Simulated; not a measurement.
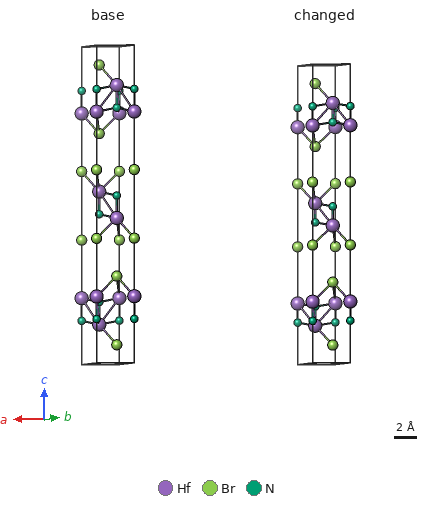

Left: a crystal of HfBrN (set up in R-3m) in its unrelaxed database cell. Right: the same structure after one change, at the same scale. A ball-and-stick model of the conventional cell (3 times the calculation's cell), seen from a free direction. Lengths and directions refer to the drawn axes.

The calculation used an electronic-structure code, DFT PBEsol, scalar-relativistic, plane waves, PAW. Set-up: plane-wave cutoff 420 eV; k-point mesh 9 × 9 × 9; occupations gaussian; smearing width 0.02 eV; no spin polarisation.

**What was changed?**

The cell is strained by −6.0 % along c and none across it (volume −5.9 %) and atoms are displaced by up to 0.12 Å (root mean square over those that move 0.09 Å) relative to the cell. No relaxation follows.

**What does the change do?**

It costs 291 meV per atom. The pressure goes from −1.2 to 20.2 GPa. The principal stresses (compression positive) are 40.7 GPa along c and 9.9 GPa across it. The largest forces, 7.7 eV/Å, act on 2 Hf atoms of the calculation's cell. The forces mostly point back along the displacements (cosine −0.91). The gap on the k-mesh: 1.83 eV before, 1.48 eV after. Near-neighbour distances before and after: Hf–N 2.144 → 1.816 Å, Hf–Hf 3.307 → 3.010 Å, Br–Hf 2.870 → 2.820 Å, Hf–N 2.124 → 2.112 Å. The space group stays R-3m (No. 166).

Of two timed runs behind this (PBEsol single point; inputs of 6 atoms), the shorter needed 30 s of wall time and the longer 32 s, on one thread (processor not recorded). The program was a development build.
